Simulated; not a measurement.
# AlAs: a changed input and its effect

System: AlAs (P6₃mc, 12 atoms in the cell).
Method of the first run: DFT, PBE, plane waves, PAW, no spin polarisation.

The structure derives from a Materials Project entry. Text and figures count atoms from 1; the logs count them from 0 in places.

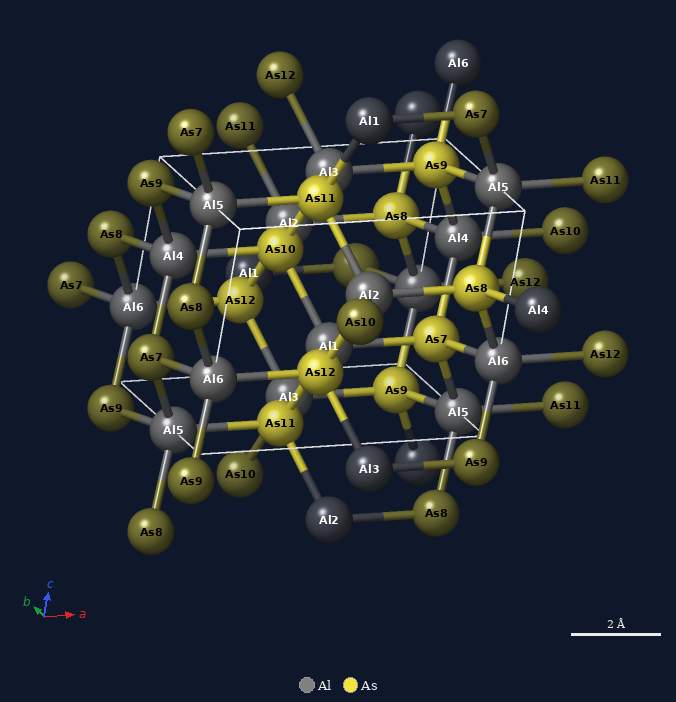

Figure 1. The structure as given in the input (ball-and-stick view of the cell of the calculation, seen slightly off an axis; neighbours outside the cell are drawn fainter; atoms are numbered from 1 in the order of the input).

## The input, the first run
```yaml
crystal:
  lattice:
    - [0.0, 0.0, 6.644753995]
    - [0.0, 7.0006084489, 0.0]
    - [-6.0627047587, -3.5003042244, 0.0]
  atoms:
    - { symbol: Al, position: [0.5005163306, 0.3333333333, 0.3333333333] }
    - { symbol: Al, position: [0.5005163306, 1.0, 0.6666666667] }
    - { symbol: Al, position: [0.5005163306, 0.6666666667, 1.0] }
    - { symbol: Al, position: [0.0005163306, 0.6666666667, 0.6666666667] }
    - { symbol: Al, position: [0.0005163306, 0.3333333333, 0.0] }
    - { symbol: Al, position: [0.0005163306, 1.0, 0.3333333333] }
    - { symbol: As, position: [0.8749836694, 0.3333333333, 0.3333333333] }
    - { symbol: As, position: [0.8749836694, 1.0, 0.6666666667] }
    - { symbol: As, position: [0.8749836694, 0.6666666667, 1.0] }
    - { symbol: As, position: [0.3749836694, 0.6666666667, 0.6666666667] }
    - { symbol: As, position: [0.3749836694, 0.3333333333, 0.0] }
    - { symbol: As, position: [0.3749836694, 1.0, 0.3333333333] }
basis:
  ecutwfc: 420
kpoints:
  mp_grid: { grid: [6, 6, 6], shift: [0.5, 0.5, 0.5] }
hamiltonian:
  xc: pbe
scf:
  occupations: { method: gaussian, width: 0.1 }
output:
  forces: true
  eigenvalues: true
  stress: true
```

Command:
```bash
dft run input.yaml --threads 2 --pin off --max-ram 5120MiB --backend cpu --events-out ev --progress --plain --runs-dir out
```

Hardware: 2 threads of Arm Neoverse V1, 24 GiB of memory available, shared host.

## Output, shortened to warnings, some set-up lines, iterations and results (the first run)
```
Warning: crystal.symmetry: narrowed to the stabiliser of the k-point mesh — unitary ops 36 → 12; excluded 24 operations that carry a point of the 6×6×6 mesh (shift [0.5, 0.5, 0.5]) off the mesh (the run samples exactly the mesh kpoints.mp_grid names, as under crystal.symmetry.detect: false, and its converged state has the mesh's symmetry, not the crystal's; ε∞, the Born charges and the force …
Basis set: ecut = 420 eV, 5477 PW (Γ), exchange–correlation on 90×96×96 points (8 copies of the dense FFT grid, shifted against one another)
Symmetry: 12 space group operations
k-points: 36 of 216 (time reversal used)
Initial density: superposition of atomic densities (neutral atoms: chi_scale 0, normalization atom), corrected by the library's trained network
[...]
SCF iter   1: F=—  HF=-32367.632077 eV  |F-HF|=—  |Δ(HF+E_count)|=         —  Δρ=1.45e-3  dr2=1.08e-2  ethr=1.77e-3  ⟨swp⟩=7.3  Hψ=9746  notcnv=0
SCF iter   2: F=—  HF=-32367.629342 eV  |F-HF|=—  |Δ(HF+E_count)|=   2.74e-3  Δρ=7.72e-4  dr2=3.07e-3  ethr=9.97e-6  ⟨swp⟩=2.6  Hψ=3384  notcnv=0
SCF iter   3: F=—  HF=-32367.629297 eV  |F-HF|=—  |Δ(HF+E_count)|=   4.55e-5  Δρ=1.88e-4  dr2=1.24e-4  ethr=2.84e-6  ⟨swp⟩=3.0  Hψ=4108  notcnv=0
SCF iter   4: F=—  HF=-32367.629216 eV  |F-HF|=—  |Δ(HF+E_count)|=   8.03e-5  Δρ=9.43e-5  dr2=4.72e-5  ethr=1.15e-7  ⟨swp⟩=2.0  Hψ=4108  notcnv=0
SCF iter   5: F=—  HF=-32367.629076 eV  |F-HF|=—  |Δ(HF+E_count)|=   1.40e-4  Δρ=3.59e-5  dr2=5.91e-6  ethr=4.37e-8  ⟨swp⟩=2.0  Hψ=3026  notcnv=0
SCF iter   6: F=—  HF=-32367.629083 eV  |F-HF|=—  |Δ(HF+E_count)|=   6.68e-6  Δρ=6.21e-6  dr2=1.54e-7  ethr=5.47e-9  ⟨swp⟩=2.0  Hψ=4108  notcnv=0
SCF iter   7: F=-32367.629083 eV  HF=-32367.629083 eV  |F-HF|=2.30e-8  |Δ(HF+E_count)|=   4.36e-7  Δρ=1.38e-6  dr2=7.95e-9  ethr=9.26e-11  ⟨swp⟩=8.4  Hψ=8669  notcnv=0
SCF 1 converged in 7 iterations: F = -32367.629083 eV  dr2 = 7.95e-9
SCF converged after 7 iterations
Free energy (F): -32367.629083 eV
Harris-Foulkes:  -32367.629083 eV  (|F-HF|=2.30e-8)
Internal energy: -32367.629083 eV  (E = F + TS)
E sigma→0 (E₀):  -32367.629083 eV
Fermi energy:    6.940670 eV
--- Per-component energies (eV) ---
  E_band       = -1635.399092
  E_kinetic    = 754.778513
  E_local      = -12857.820298  (includes V_loc(G=0)·N_el)
  E_nonlocal   = -3960.344864
  E_hartree    = 6854.879041
  E_xc         = -711.892561
  E_vxc        = -647.100944  (∫ρ·V_xc dr)
  E_paw        = -13818.230230  (= ΣΔE_a)
  E_vpaw       = 1365.326091  (= ΣTr[D̂ρ^β])
  E_aug_tail   = 0.000037  (compensation charges beyond the density's cutoff)
  E_ewald      = -8628.998721
  E_smearing   = -0.000000  (= −TS)
  E_closure    = -0.000000  (closes the sum)
  Σ components = -32367.629083   (vs F -32367.629083, Δ=0.00e0)
--- Forces (eV/Å), atoms counted from 1 ---
  atom   1  Al    -0.00010350     0.00005976    -0.00308711
  atom   2  Al    -0.00010350     0.00005976    -0.00308711
  atom   3  Al    -0.00010350     0.00005976    -0.00308711
  atom   4  Al     0.00010350    -0.00005976    -0.00308711
  atom   5  Al     0.00010350    -0.00005976    -0.00308711
  atom   6  Al     0.00010350    -0.00005976    -0.00308711
  atom   7  As    -0.00004672     0.00002697     0.00309080
  atom   8  As    -0.00004672     0.00002697     0.00309080
  atom   9  As    -0.00004672     0.00002697     0.00309080
  atom  10  As     0.00004672    -0.00002697     0.00309080
  atom  11  As     0.00004672    -0.00002697     0.00309080
  atom  12  As     0.00004672    -0.00002697     0.00309080
  max |Σ_I F_I| component: 2.22e-5 eV/Å
--- Stress (GPa, compression-positive) ---
       -0.018548      -0.000152      -0.000000
       -0.000152      -0.018724       0.000000
       -0.000000       0.000000      -0.024042
  P = ⅓ Tr σ = -0.0204 GPa (-0.204 kbar)
```

For the second run the input was changed thus:
```diff
-  mp_grid: { grid: [6, 6, 6], shift: [0.5, 0.5, 0.5] }
+  mp_grid: { grid: [6, 6, 6] }
+  band_path: { path: [VBM, CBM], npoints: 2 }
+checkpoint:
+  read: start.run
+  write: ck
+  compress: false
+  write_wavefunctions: false
+  write_every: 100000
```

Predict how the results change.

The free energy of the second run is 0.03 meV per atom higher, which measures how much it depends on this numerical setting. The gap on the mesh goes from 1.82 to 1.70 eV. The irreducible k-points go from 36 to 28. On the same kind of shared host the second run took about 5.1 times as long.

## Output, shortened to warnings, some set-up lines, iterations and results (the second run)
```
Basis set: ecut = 420 eV, 5477 PW (Γ), exchange–correlation on 90×96×96 points (8 copies of the dense FFT grid, shifted against one another)
Symmetry: 36 space group operations
k-points: 28 of 216 (time reversal used)
Initial density: read from a saved state, or passed on in memory by an earlier SCF of this step, an earlier step, the calling program or the single point that the run made first
[...]
SCF iter   1: F=—  HF=-32367.628669 eV  |F-HF|=—  |Δ(HF+E_count)|=         —  Δρ=3.58e-7  dr2=2.17e-10  ethr=5.64e-8  ⟨swp⟩=3.2  Hψ=11684  notcnv=0
SCF iter   2: F=-32367.628669 eV  HF=-32367.628669 eV  |F-HF|=2.91e-11  |Δ(HF+E_count)|=   9.26e-8  Δρ=1.49e-7  dr2=6.59e-11  ethr=1.00e-12  ⟨swp⟩=7.6  Hψ=6844  notcnv=0
SCF 1 converged in 2 iterations: F = -32367.628669 eV  dr2 = 6.59e-11
NSCF: frozen V_eff on 28 k-points
NSCF: frozen V_eff on 28 k-points
NSCF: frozen V_eff on 28 k-points
NSCF: frozen V_eff on 28 k-points
NSCF: frozen V_eff on 14 k-points
NSCF: frozen V_eff on 16 k-points
NSCF: frozen V_eff on 16 k-points
NSCF: frozen V_eff on 20 k-points
NSCF: frozen V_eff on 8 k-points
NSCF: frozen V_eff on 19 k-points
NSCF: frozen V_eff on 10 k-points
NSCF: frozen V_eff on 8 k-points
NSCF: frozen V_eff on 13 k-points
NSCF: frozen V_eff on 8 k-points
NSCF: frozen V_eff on 11 k-points
NSCF: frozen V_eff on 9 k-points
NSCF: frozen V_eff on 11 k-points
NSCF: frozen V_eff on 9 k-points
NSCF: frozen V_eff on 3 k-points
SCF converged after 2 iterations
Free energy (F): -32367.628669 eV
Harris-Foulkes:  -32367.628669 eV  (|F-HF|=2.91e-11)
Internal energy: -32367.628669 eV  (E = F + TS)
E sigma→0 (E₀):  -32367.628669 eV
Fermi energy:    6.928238 eV
--- Per-component energies (eV) ---
  E_band       = -1635.395877
  E_kinetic    = 754.780483
  E_local      = -12857.830367  (includes V_loc(G=0)·N_el)
  E_nonlocal   = -3960.345321
  E_hartree    = 6854.889819
  E_xc         = -711.891643
  E_vxc        = -647.100126  (∫ρ·V_xc dr)
  E_paw        = -13818.232957  (= ΣΔE_a)
  E_vpaw       = 1365.319121  (= ΣTr[D̂ρ^β])
  E_aug_tail   = 0.000037  (compensation charges beyond the density's cutoff)
  E_ewald      = -8628.998721
  E_smearing   = -0.000000  (= −TS)
  E_closure    = -0.000000  (closes the sum)
  Σ components = -32367.628669   (vs F -32367.628669, Δ=0.00e0)
--- Forces (eV/Å), atoms counted from 1 ---
  atom   1  Al    -0.00000000    -0.00000000    -0.00290258
  atom   2  Al    -0.00000000    -0.00000000    -0.00290258
  atom   3  Al    -0.00000000    -0.00000000    -0.00290258
  atom   4  Al     0.00000000     0.00000000    -0.00290258
  atom   5  Al     0.00000000     0.00000000    -0.00290258
  atom   6  Al     0.00000000     0.00000000    -0.00290258
  atom   7  As    -0.00000000    -0.00000000     0.00290143
  atom   8  As    -0.00000000    -0.00000000     0.00290143
  atom   9  As     0.00000000    -0.00000000     0.00290143
  atom  10  As     0.00000000     0.00000000     0.00290143
  atom  11  As     0.00000000     0.00000000     0.00290143
  atom  12  As     0.00000000     0.00000000     0.00290143
  max |Σ_I F_I| component: 6.90e-6 eV/Å
--- Stress (GPa, compression-positive) ---
       -0.019440      -0.000000      -0.000000
        0.000000      -0.019440      -0.000000
        0.000000      -0.000000      -0.026950
  P = ⅓ Tr σ = -0.0219 GPa (-0.219 kbar)
```

## The two runs side by side

```tsv
quantity	the first run	the second run
outcome	converged	converged
free energy per atom (eV)	−2697.3024	−2697.3024
gap on the mesh (eV)	1.82	1.70
pressure (GPa)	−0.02	−0.02
largest force (eV/Å)	0.003	0.003
irreducible k-points	36	28
plane waves at Γ	5477	5477
wall time (shared host)	30 s	2.5 min
```

For the first run: Warnings: the k-point mesh lowers the symmetry that the run can use.
